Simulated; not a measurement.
# Run report: W14Se27 (charge +1), geometry relaxation (part 4 of 4)

W14Se27 (defect cell, 41 atoms in the cell, total charge +1); DFT PBE, scalar-relativistic, plane waves, PAW, spin-polarised; cutoff 420 eV, 2×2×2 k-mesh, Gaussian smearing of 0.01 eV, collinear spins. The structure derives from a Materials Project entry. It belongs to a series of runs on one base structure; here: Se vacancy (site f), charge +1, atoms relaxed at the host's cell.

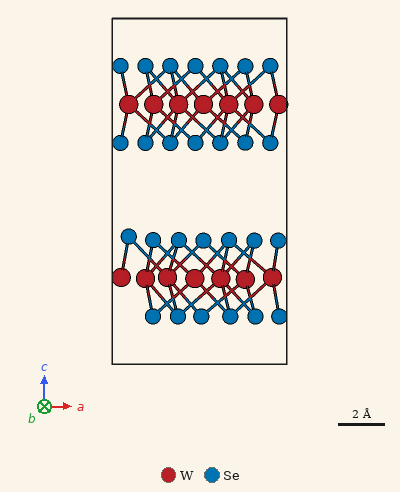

Figure 1. The geometry at step 2 of the log (ball-and-stick view of the cell of the calculation, along the b axis).

**File populations.tsv, continued**
```
27	Se	2_3D	-	4.999903	4.999903
28	Se	0_4S	-	0.918949	0.918996
28	Se	1_4P	-	2.116240	2.116138
28	Se	2_3D	-	4.999909	4.999909
29	Se	0_4S	-	0.918467	0.918496
29	Se	1_4P	-	2.110798	2.110604
29	Se	2_3D	-	4.999909	4.999909
30	Se	0_4S	-	0.918949	0.918996
30	Se	1_4P	-	2.116240	2.116138
30	Se	2_3D	-	4.999909	4.999909
31	Se	0_4S	-	0.918949	0.918996
31	Se	1_4P	-	2.116240	2.116138
31	Se	2_3D	-	4.999909	4.999909
32	Se	0_4S	-	0.918467	0.918496
32	Se	1_4P	-	2.110798	2.110604
32	Se	2_3D	-	4.999909	4.999909
33	Se	0_4S	-	0.918467	0.918496
33	Se	1_4P	-	2.110798	2.110604
33	Se	2_3D	-	4.999909	4.999909
34	Se	0_4S	-	0.917173	0.917200
34	Se	1_4P	-	2.119097	2.121087
34	Se	2_3D	-	4.999908	4.999909
35	Se	0_4S	-	0.917118	0.917139
35	Se	1_4P	-	2.120494	2.121805
35	Se	2_3D	-	4.999909	4.999909
36	Se	0_4S	-	0.917118	0.917139
36	Se	1_4P	-	2.120494	2.121805
36	Se	2_3D	-	4.999909	4.999909
37	Se	0_4S	-	0.917173	0.917200
37	Se	1_4P	-	2.119097	2.121087
37	Se	2_3D	-	4.999908	4.999909
38	Se	0_4S	-	0.917118	0.917139
38	Se	1_4P	-	2.120494	2.121805
38	Se	2_3D	-	4.999909	4.999909
39	Se	0_4S	-	0.917173	0.917200
39	Se	1_4P	-	2.119097	2.121087
39	Se	2_3D	-	4.999908	4.999909
40	Se	0_4S	-	0.917077	0.917097
40	Se	1_4P	-	2.122241	2.122629
40	Se	2_3D	-	4.999909	4.999909
```

**Trajectory as extended XYZ (Å, eV, eV/Å), 3 frames, from step=1 to step=3**
```
41
Lattice="8.3025 -2.8761 0.0000 -6.6420 -5.7521 0.0000 0.0000 0.0000 -15.0438" Properties=species:S:1:pos:R:3:forces:R:3 step=1 energy=-293082.91253
W    -1.7585   -4.7311   -3.7744    0.0031  -0.0029   0.0401
W     1.6737   -4.8123   -3.7288    0.0747   0.0511   0.0444
W    -0.0229   -1.9193   -3.7288    0.0069  -0.0902   0.0444
W     4.9765   -4.9095   -3.7744    0.0010   0.0041   0.0401
W     3.3307   -1.8965   -3.7288   -0.0816   0.0392   0.0444
W    -4.8785   -4.7397   -3.7744   -0.0041  -0.0012   0.0401
W     0.0000   -7.6695   -3.7015    0.0000   0.0000   0.0960
W    -3.3210   -3.8347  -11.2993    0.0000   0.0000   0.0019
W    -0.0001   -3.8348  -11.3007   -0.0114   0.0020   0.0020
W     6.6419   -3.8349  -11.3006   -0.0219  -0.0517   0.0011
W     3.3210   -3.8348  -11.3007    0.0040  -0.0109   0.0020
W     1.6605   -0.9586  -11.3007    0.0074   0.0089   0.0020
W     1.6607   -6.7108  -11.3006    0.0557   0.0069   0.0011
W    -1.6606   -6.7106  -11.3006   -0.0338   0.0448   0.0011
Se   -0.0624   -3.8401   -2.0738   -0.0314   0.0110  -0.0618
Se    6.5848   -3.9081   -2.0573   -0.0158  -0.0143  -0.1028
Se    3.3569   -3.8861   -2.0738    0.0062  -0.0327  -0.0618
Se    1.6870   -0.9019   -2.0738    0.0253   0.0217  -0.0618
Se    1.7526   -6.7236   -2.0573    0.0203  -0.0066  -0.1028
Se   -1.6955   -6.6246   -2.0573   -0.0045   0.0208  -0.1028
Se   -1.6601   -4.7936   -9.6220    0.0014  -0.0038  -0.0403
Se    1.6605   -4.7934   -9.6226   -0.0052   0.0005  -0.0397
Se    0.0001   -1.9174   -9.6226    0.0030   0.0043  -0.0397
Se    4.9814   -4.7930   -9.6220    0.0026   0.0031  -0.0403
Se    3.3209   -1.9174   -9.6226    0.0022  -0.0048  -0.0397
Se   -4.9819   -4.7937   -9.6220   -0.0040   0.0007  -0.0403
Se    0.0000   -7.6695   -9.6227    0.0000   0.0000  -0.0451
Se   -3.3210   -3.8347   -5.5393    0.0000   0.0000  -0.0150
Se   -0.0152   -3.8505   -5.4010   -0.0046   0.0098   0.0252
Se    6.6113   -3.8316   -5.3931   -0.0137  -0.0034   0.0292
Se    3.3423   -3.8400   -5.4010   -0.0062  -0.0089   0.0252
Se    1.6544   -0.9376   -5.4010    0.0108  -0.0009   0.0252
Se    1.6732   -6.7390   -5.3931    0.0098  -0.0102   0.0292
Se   -1.6424   -6.6858   -5.3931    0.0039   0.0136   0.0292
Se   -1.6610   -4.7931  -12.9785    0.0043  -0.0072   0.0377
Se    1.6606   -4.7935  -12.9791   -0.0066  -0.0006   0.0372
Se   -0.0001   -1.9174  -12.9791    0.0028   0.0061   0.0372
Se    4.9814   -4.7941  -12.9785    0.0041   0.0073   0.0377
Se    3.3210   -1.9173  -12.9791    0.0038  -0.0054   0.0372
Se   -4.9809   -4.7931  -12.9785   -0.0083  -0.0001   0.0377
Se    0.0000   -7.6695  -12.9789    0.0000   0.0000   0.0451
41
Lattice="8.3025 -2.8761 0.0000 -6.6420 -5.7521 0.0000 0.0000 0.0000 -15.0438" Properties=species:S:1:pos:R:3:forces:R:3 step=2 energy=-293082.90456 accepted=F
W    -1.7680   -4.7195   -3.7733    0.0340  -0.0605  -0.0246
W     1.6863   -4.7982   -3.7235   -0.0910  -0.0914  -0.0612
W    -0.0171   -1.9373   -3.7235   -0.0337   0.1245  -0.0612
W     4.9712   -4.9235   -3.7733    0.0354   0.0597  -0.0246
W     3.3123   -1.8926   -3.7235    0.1247  -0.0331  -0.0612
W    -4.8637   -4.7373   -3.7733   -0.0694   0.0008  -0.0246
W     0.0000   -7.6695   -3.6862    0.0000   0.0000  -0.1184
W    -3.3210   -3.8347  -11.3021    0.0000   0.0000  -0.0024
W    -0.0032   -3.8331  -11.3024    0.0276  -0.0019  -0.0042
W     6.6372   -3.8471  -11.3020    0.0201   0.0457  -0.0032
W     3.3212   -3.8383  -11.3024   -0.0121   0.0249  -0.0042
W     1.6635   -0.9567  -11.3024   -0.0155  -0.0229  -0.0042
W     1.6736   -6.7087  -11.3020   -0.0496  -0.0054  -0.0032
W    -1.6688   -6.7005  -11.3020    0.0295  -0.0403  -0.0032
Se   -0.0691   -3.8496   -2.0759    0.0583   0.0253   0.0982
Se    6.5808   -3.9237   -2.0737    0.0191   0.0342   0.1588
Se    3.3684   -3.8872   -2.0759   -0.0510   0.0379   0.0982
Se    1.6822   -0.8914   -2.0759   -0.0073  -0.0631   0.0982
Se    1.7681   -6.7193   -2.0737   -0.0392  -0.0006   0.1588
Se   -1.7070   -6.6133   -2.0737    0.0201  -0.0336   0.1588
Se   -1.6619   -4.7887   -9.6261    0.0084  -0.0155   0.0475
Se    1.6582   -4.7917   -9.6297    0.0040  -0.0141   0.0540
Se    0.0026   -1.9162   -9.6297   -0.0142   0.0036   0.0540
Se    4.9781   -4.7970   -9.6261    0.0092   0.0150   0.0475
Se    3.3207   -1.9202   -9.6297    0.0102   0.0105   0.0540
Se   -4.9767   -4.7946   -9.6261   -0.0176   0.0005   0.0475
Se    0.0000   -7.6695   -9.6414    0.0000   0.0000   0.0904
Se   -3.3210   -3.8347   -5.5515    0.0000   0.0000  -0.0439
Se   -0.0137   -3.8573   -5.3965    0.0078   0.0122  -0.0418
Se    6.6109   -3.8363   -5.3739    0.0181   0.0293  -0.0730
Se    3.3474   -3.8354   -5.3965   -0.0145   0.0007  -0.0418
Se    1.6479   -0.9355   -5.3965    0.0067  -0.0129  -0.0418
Se    1.6774   -6.7370   -5.3739   -0.0344   0.0010  -0.0730
Se   -1.6463   -6.6831   -5.3739    0.0163  -0.0303  -0.0730
Se   -1.6616   -4.7895  -12.9787    0.0026  -0.0098  -0.0457
Se    1.6580   -4.7923  -12.9754    0.0065  -0.0116  -0.0508
Se    0.0022   -1.9158  -12.9754   -0.0133   0.0002  -0.0508
Se    4.9786   -4.7964  -12.9787    0.0071   0.0072  -0.0457
Se    3.3213   -1.9200  -12.9754    0.0068   0.0114  -0.0508
Se   -4.9775   -4.7944  -12.9787   -0.0098   0.0026  -0.0457
Se    0.0000   -7.6695  -12.9629    0.0000   0.0000  -0.0881
41
Lattice="8.3025 -2.8761 0.0000 -6.6420 -5.7521 0.0000 0.0000 0.0000 -15.0438" Properties=species:S:1:pos:R:3:forces:R:3 step=3 energy=-293082.91686
W    -1.7608   -4.7282   -3.7714    0.0025  -0.0044   0.0036
W     1.6783   -4.8076   -3.7246    0.0044   0.0013   0.0013
W    -0.0212   -1.9257   -3.7246   -0.0011  -0.0045   0.0013
W     4.9751   -4.9129   -3.7714    0.0026   0.0044   0.0036
W     3.3244   -1.8949   -3.7246   -0.0034   0.0032   0.0013
W    -4.8748   -4.7392   -3.7714   -0.0051   0.0000   0.0036
W     0.0000   -7.6695   -3.6928    0.0000   0.0000   0.0044
W    -3.3210   -3.8347  -11.3025    0.0000   0.0000  -0.0002
W    -0.0010   -3.8340  -11.3035    0.0009  -0.0003  -0.0005
W     6.6399   -3.8397  -11.3033   -0.0022  -0.0194  -0.0006
W     3.3209   -3.8359  -11.3035   -0.0002   0.0009  -0.0005
W     1.6616   -0.9582  -11.3035   -0.0007  -0.0006  -0.0005
W     1.6659   -6.7101  -11.3033    0.0179   0.0077  -0.0006
W    -1.6638   -6.7065  -11.3033   -0.0157   0.0116  -0.0006
Se   -0.0645   -3.8423   -2.0726   -0.0011   0.0025  -0.0002
Se    6.5834   -3.9132   -2.0610   -0.0021   0.0003  -0.0011
Se    3.3598   -3.8868   -2.0726   -0.0016  -0.0022  -0.0002
Se    1.6862   -0.8991   -2.0726    0.0027  -0.0003  -0.0002
Se    1.7578   -6.7223   -2.0610    0.0008  -0.0020  -0.0011
Se   -1.6992   -6.6208   -2.0610    0.0013   0.0017  -0.0011
Se   -1.6603   -4.7921   -9.6261    0.0005  -0.0017   0.0004
Se    1.6595   -4.7932   -9.6277   -0.0015  -0.0009   0.0015
Se    0.0007   -1.9167   -9.6277    0.0000   0.0017   0.0015
Se    4.9803   -4.7940   -9.6261    0.0013   0.0013   0.0004
Se    3.3212   -1.9183   -9.6277    0.0015  -0.0008   0.0015
Se   -4.9804   -4.7942   -9.6261   -0.0017   0.0004   0.0004
Se    0.0000   -7.6695   -9.6318    0.0000   0.0000   0.0012
Se   -3.3210   -3.8347   -5.5412    0.0000   0.0000  -0.0038
Se   -0.0144   -3.8522   -5.3970   -0.0020   0.0034  -0.0002
Se    6.6111   -3.8318   -5.3844   -0.0025  -0.0025  -0.0020
Se    3.3433   -3.8385   -5.3970   -0.0020  -0.0034  -0.0002
Se    1.6526   -0.9374   -5.3970    0.0039   0.0000  -0.0002
Se    1.6734   -6.7390   -5.3844    0.0034  -0.0009  -0.0020
Se   -1.6425   -6.6856   -5.3844   -0.0010   0.0034  -0.0020
Se   -1.6609   -4.7921  -12.9803    0.0004  -0.0017  -0.0007
Se    1.6596   -4.7935  -12.9796   -0.0015  -0.0008  -0.0016
Se    0.0004   -1.9165  -12.9796    0.0000   0.0017  -0.0016
Se    4.9805   -4.7944  -12.9803    0.0013   0.0012  -0.0007
Se    3.3215   -1.9182  -12.9796    0.0015  -0.0009  -0.0016
Se   -4.9801   -4.7938  -12.9803   -0.0017   0.0005  -0.0007
Se    0.0000   -7.6695  -12.9750    0.0000   0.0000  -0.0010
```

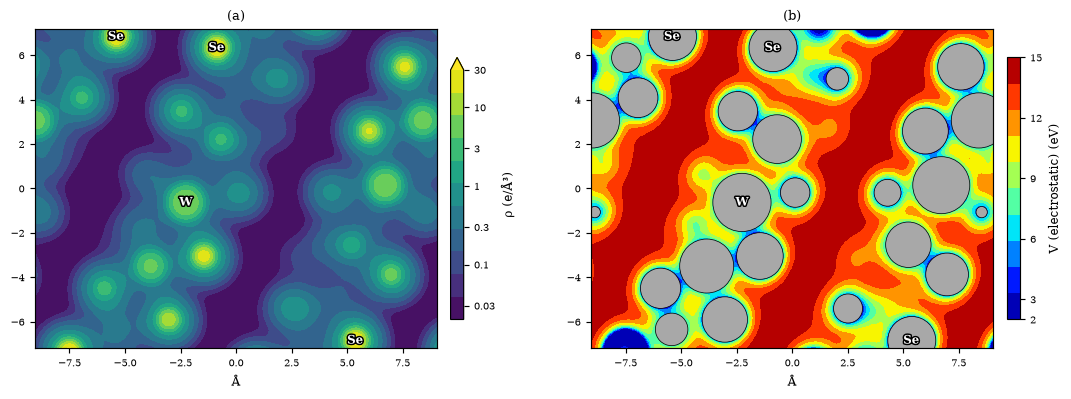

Figure 2. (a) valence charge density (pseudo); (b) electrostatic potential energy of an electron on the (111) plane of the calculation cell. Grey discs, where drawn, cover atomic cores. Atoms in the plane: W and Se. Away from the nuclei the density in this plane falls to 0.004 e/Å³ at its lowest. Outside the cores the potential energy rises away from the atoms and is highest about 2.3 Å from the nearest atoms; outside the discs it spans about 12 eV, and its zero is arbitrary. In a PAW calculation such maps are meaningful between the atoms, not at the nuclei.

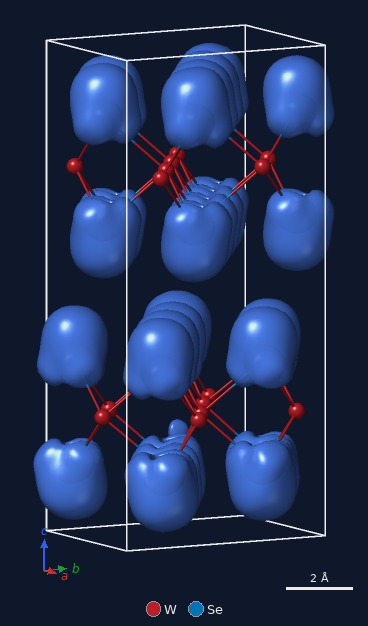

Figure 3. Isosurface of the electron localisation function at 0.7 (blue), seen at an oblique angle. Core shells and regions of very low density are left out. Sticks mark near contacts. The outline is the calculation cell. Values along some short contacts: W–Se (2.52 Å): the ELF is about 0.50 at the midpoint. W–Se (2.56 Å): the ELF is about 0.55 at the midpoint.

This output came from the following input.

**Input file**
```yaml
crystal:
  lattice:
    - [8.3024665753, -2.8760587872, 0.0]
    - [-6.6419732602, -5.7521175747, 0.0]
    - [0.0, 0.0, -15.0438319106]
  atoms:
    - { symbol: W, position: [0.3187090704, 0.6631394422, 0.2508918491], spin: 0.333 }
    - { symbol: W, position: [0.6220537123, 0.5255847198, 0.2478614086] }
    - { symbol: W, position: [0.1887009945, 0.2393261354, 0.2478614086] }
    - { symbol: W, position: [0.9158589432, 0.3955766439, 0.2508918491], spin: 0.333 }
    - { symbol: W, position: [0.4749595789, 0.0922320019, 0.2478614086] }
    - { symbol: W, position: [0.0511462721, 0.7984267711, 0.2508918491], spin: 0.333 }
    - { symbol: W, position: [0.7619047619, 0.9523809524, 0.2460498493] }
    - { symbol: W, position: [0.0952380952, 0.619047619, 0.751093254] }
    - { symbol: W, position: [0.3809522034, 0.4761979863, 0.7511855612] }
    - { symbol: W, position: [0.9523873289, 0.1905006604, 0.7511806438] }
    - { symbol: W, position: [0.6666743543, 0.3333335109, 0.7511855612] }
    - { symbol: W, position: [0.238087728, 0.04761136, 0.7511855612] }
    - { symbol: W, position: [0.809541903, 0.7618983854, 0.7511806438] }
    - { symbol: W, position: [0.5237850539, 0.9047438113, 0.7511806438] }
    - { symbol: Se, position: [0.3761169004, 0.479543764, 0.1378518052] }
    - { symbol: Se, position: [0.9547571049, 0.2020491086, 0.1367565518] }
    - { symbol: Se, position: [0.6748554351, 0.3381688139, 0.1378518052] }
    - { symbol: Se, position: [0.2347419503, 0.0394302792, 0.1378518052] }
    - { symbol: Se, position: [0.8187205752, 0.7595286094, 0.1367565518] }
    - { symbol: Se, position: [0.5122366057, 0.8955651391, 0.1367565518] }
    - { symbol: Se, position: [0.3333886077, 0.6666717034, 0.6395961497] }
    - { symbol: Se, position: [0.6190373627, 0.5238027886, 0.6396357579] }
    - { symbol: Se, position: [0.1904829257, 0.238091717, 0.6396357579] }
    - { symbol: Se, position: [0.9047116671, 0.3808971066, 0.6395961497] }
    - { symbol: Se, position: [0.4761939973, 0.0952483516, 0.6396357579] }
    - { symbol: Se, position: [0.0476140109, 0.8095740471, 0.6395961497] }
    - { symbol: Se, position: [0.7619047619, 0.9523809524, 0.639642564] }
    - { symbol: Se, position: [0.0952380952, 0.619047619, 0.3682133062] }
    - { symbol: Se, position: [0.3812097819, 0.4788036379, 0.3590177798] }
    - { symbol: Se, position: [0.9494296032, 0.1914115629, 0.3584938969] }
    - { symbol: Se, position: [0.6690224274, 0.3330759324, 0.3590177798] }
    - { symbol: Se, position: [0.2354820764, 0.0452632869, 0.3590177798] }
    - { symbol: Se, position: [0.8134105311, 0.7648561111, 0.3584938969] }
    - { symbol: Se, position: [0.5228741514, 0.9008751831, 0.3584938969] }
    - { symbol: Se, position: [0.3332482274, 0.6666433175, 0.8627138336] }
    - { symbol: Se, position: [0.6190613532, 0.5238148106, 0.8627497144] }
    - { symbol: Se, position: [0.1904709037, 0.2381036855, 0.8627497144] }
    - { symbol: Se, position: [0.9048236615, 0.3810374869, 0.8627138336] }
    - { symbol: Se, position: [0.4761820288, 0.0952243611, 0.8627497144] }
    - { symbol: Se, position: [0.0476423968, 0.8094620527, 0.8627138336] }
    - { symbol: Se, position: [0.7619047619, 0.9523809524, 0.8627392203] }
  host:
    lattice:
      - [3.3209866301, 0.0, 0.0]
      - [-1.6604933151, 2.8760587873, 0.0]
      - [0.0, 0.0, 15.0438319106]
    atoms:
      - { symbol: W, position: [0.6666666667, 0.3333333333, 0.75] }
      - { symbol: W, position: [0.3333333333, 0.6666666667, 0.25] }
      - { symbol: Se, position: [0.3333333333, 0.6666666667, 0.8615430499] }
      - { symbol: Se, position: [0.6666666667, 0.3333333333, 0.3615430499] }
      - { symbol: Se, position: [0.3333333333, 0.6666666667, 0.6384569501] }
      - { symbol: Se, position: [0.6666666667, 0.3333333333, 0.1384569501] }
total_charge: 1
basis:
  ecutwfc: 420
  xc_grid: 2
kpoints:
  mp_grid: { grid: [2, 2, 2], shift: [0.0, 0.0, 0.0] }
hamiltonian:
  xc: pbe
scf:
  occupations: { method: gaussian, width: 0.01 }
output:
  forces: true
  stress: false
  eigenvalues: true
  populations: true
  charged_corrections:
    defect_position: [0.0952381, 0.61904762, 0.13845695]
    epsilon: [[13.4581, 0.0, 0.0], [0.0, 13.4581, 0.0], [0.0, 0.0, 4.0466]]
  write_density: true
  write_potential: true
  elf: true
  volumetric_format: npy
magnetization:
  spin_polarized: true
relax:
  adjacent_minimum: "off"
  f_tol: 0.025
  max_steps: 45
```

Launched with:
```bash
dft run input.yaml --threads 4 --pin off --max-ram 10240MiB --backend cpu --events-out ev --progress --plain --runs-dir out
```

**Results in brief**

| quantity | value |
| --- | --- |
| outcome | converged |
| electrons treated | 627 |
| free energy | −293082.9169 eV |
| Fermi energy | 9.334 eV |
| gap on the k-point mesh | none (metallic) |
| net moment of the cell | −0.23 μB |
| integrated absolute moment | 0.25 μB |
| final volume | 1005.82 Å³ |
| largest force (length of the vector) at the end | 0.020 eV/Å |
| hardware | 4 threads of Arm Neoverse V2, 24 GiB of memory available, shared host |
| wall time | 7.8 min (CPU time 31 min) |
| peak memory | 6.7 GiB |

**Remarks**

The cell is charged and computed with a neutralising background, so its energy and pressure depend on the cell and aren't those of a real crystal. Spin–orbit coupling is left out, which matters for W.
